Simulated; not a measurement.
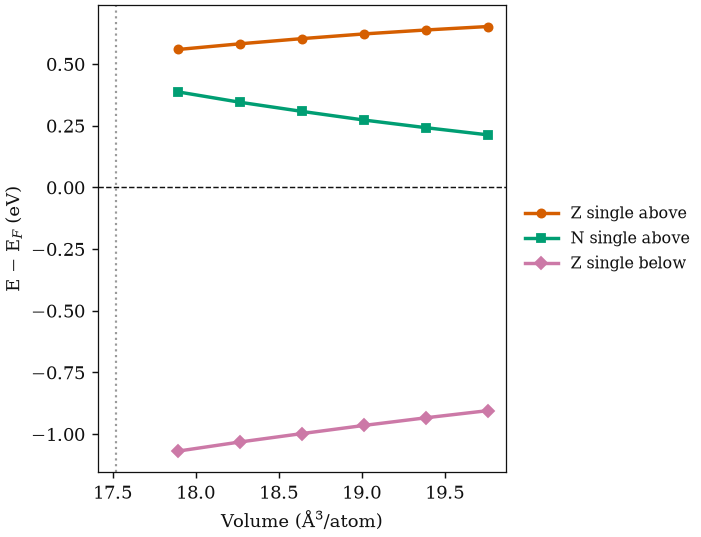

Levels at named k points against volume, from the Fermi level of each run. Each is named by its point, its degeneracy (spin aside) and its side of the Fermi level at the middle volume, where it is the nearest level on that side. One run is left out (dotted line).

System: Hf2Cu, space group I4/mmm, 3 atoms in the primitive cell. The cell is scaled at fixed shape and fractional positions; at the middle volume, a = 3.170 Å, c = 11.133 Å (tetragonal axes). Level of theory: PBE, built-in PAW, no spin polarisation, no spin-orbit coupling, 12×12×12 k mesh, 420 eV cutoff, Fermi-Dirac smearing of 0.05 eV.

```csv
volume,Z single above (eV),N single above (eV),Z single below (eV)
17.89 Å³/atom,0.56,0.39,−1.07
18.27 Å³/atom,0.58,0.34,−1.03
18.64 Å³/atom,0.60,0.31,−1.00
19.01 Å³/atom,0.62,0.27,−0.96
19.39 Å³/atom,0.64,0.24,−0.93
19.76 Å³/atom,0.65,0.21,−0.91
```

Estimate the levels at 17.52 Å³/atom.

Answer. Fits against the logarithm of the volume give +0.54 eV for Z single above, +0.42 eV for N single above and −1.10 eV for Z single below. The run gives +0.53, +0.43 and −1.11 eV; the largest miss is 0.01 eV.

Does any of these levels cross the Fermi level?

Answer. No: each stays on its side over the whole range; the nearest approach is 0.21 eV.

Spin-orbit coupling is left out, which matters for Hf. The Fermi level is that of this mesh and smearing. The pressure runs from 11 to −4 GPa along the series.

Cost: 7 timed runs behind this (PBE single point; inputs of 3 atoms) needed 2.7 to 5 s of wall time each (median 3.4 s), on 2 threads of AMD EPYC 9R45 (Zen 5). Launch command: `dft run input.yaml --threads 2 --pin off --max-ram 5120MiB --backend cpu --events-out ev --progress --plain --runs-dir out`. The hosts were shared, and the program was a development build.
